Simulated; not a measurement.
Consider SiO2.

```yaml
crystal:
  lattice:
    - [4.91656, 0.00000, 0.00000]
    - [-2.45828, 4.25786, 0.00000]
    - [0.00000, 0.00000, 5.43163]
  atoms:
    - { symbol: Si, position: [0.46880, 0.00000, 0.66667] }
    - { symbol: Si, position: [0.53120, 0.53120, 0.00000] }
    - { symbol: Si, position: [0.00000, 0.46880, 0.33333] }
    - { symbol: O, position: [0.73144, 0.14454, 0.45218] }
    - { symbol: O, position: [0.85546, 0.58690, 0.11885] }
    - { symbol: O, position: [0.41310, 0.26856, 0.78551] }
    - { symbol: O, position: [0.26856, 0.41310, 0.21449] }
    - { symbol: O, position: [0.58690, 0.85546, 0.88115] }
    - { symbol: O, position: [0.14454, 0.73144, 0.54782] }
```

Space group P3₂21; a cell that goes back to a database of computed crystals (as listed there, or changed since), not necessarily the ambient phase.

Computed with Kohn-Sham DFT of a periodic cell, PBE0, built-in PAW.

### Predict the valence pseudo-density and electron localisation function between the atoms.

Si–O (1.62 Å): ρ at the midpoint is about 1.3 e/Å³; the ELF peaks at about 0.85 between the atoms (a polar covalent bond).

### Does the calculation make it a metal, or give it a gap?

It is gapped, with a Kohn–Sham gap of 8.6 eV at the computed k-points, an upper bound to the gap of this method.

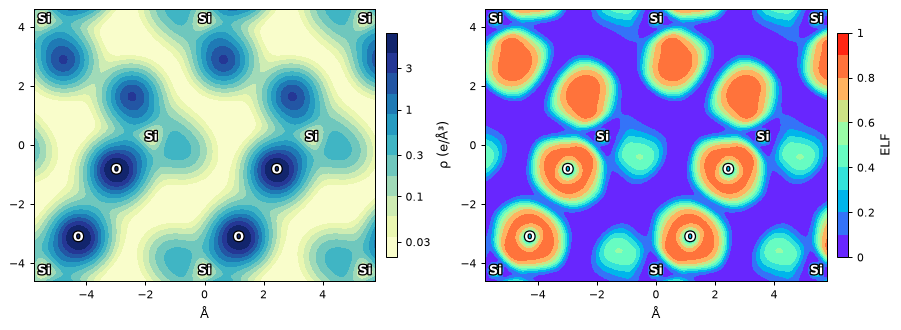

Computed valence pseudo-density and electron localisation function on the (110) plane of the conventional cell, in this order. Atoms just off the plane (O, 0.5 Å away) can leave unmarked features too.

In a PAW calculation such maps are meaningful between the atoms, not at the nuclei.

Run time: the PBE0 single point behind this (9 atoms in its input) took 16 s on one NVIDIA H100 GPU, with 2 threads of AMD EPYC 7R13 (Zen 3). The host was shared, so the time is rough. The program was a development build.
